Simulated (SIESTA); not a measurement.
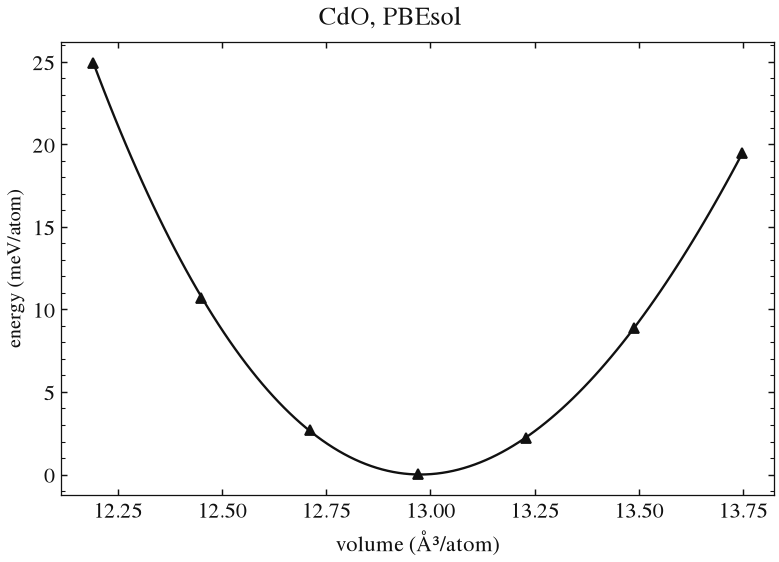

Plotted: energy against volume for CdO, space group Fm-3m (No. 225).

Starting cell:
```yaml
crystal:
  lattice:
    - [0.00000, 2.34950, 2.34950]
    - [2.34950, 0.00000, 2.34950]
    - [2.34950, 2.34950, 0.00000]
  atoms:
    - { symbol: Cd, position: [0.00000, 0.00000, 0.00000] }
    - { symbol: O, position: [0.50000, 0.50000, 0.50000] }
```

Calculation (SIESTA 5.4.2): DFT in numerical atomic orbitals with pseudopotentials, no spin polarisation; energies at scaled volumes of the given cell, shape and fractions fixed, counted from the fit's minimum, third-order Birch-Murnaghan fit. Level: PBEsol.

- k mesh: 10×10×10
- occupations: Fermi–Dirac
- smearing width: 0.05 eV
- potentials: PseudoDojo 0.4 standard, converted to PSML, two zetas on semicore shells
- program settings: basis DZP, mesh cutoff 800 Ry

This calculation gives: equilibrium volume 12.98 Å³/atom and bulk modulus 151 GPa.

Now O is replaced by S on all its sites, which gives CdS in the same structure. The second calculation uses k mesh 8×8×8. Predict the effect.

The equilibrium volume rises from 12.98 to 19.76 Å³/atom (+52 %) and the bulk modulus falls from 151 to 87 GPa (−42 %).

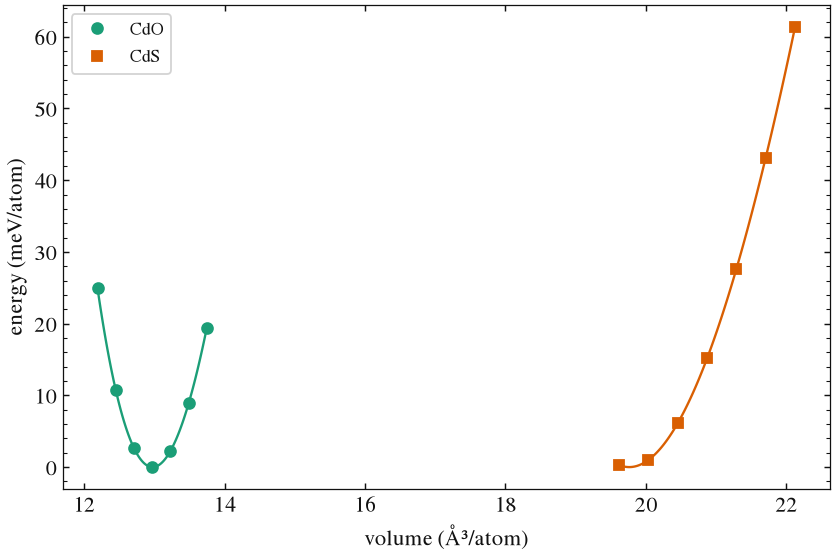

The two results together.

For both, limits of the calculation: mulliken charges of long orbitals.

V0 and the bulk modulus come from third-order Birch–Murnaghan fits.

Timing: of two timed runs behind this (PBEsol equation of state; inputs of 2 atoms), the shorter took 3.1 min of wall time and the longer 3.5 min, on one thread of Arm Neoverse V1. The hosts were shared with other jobs.
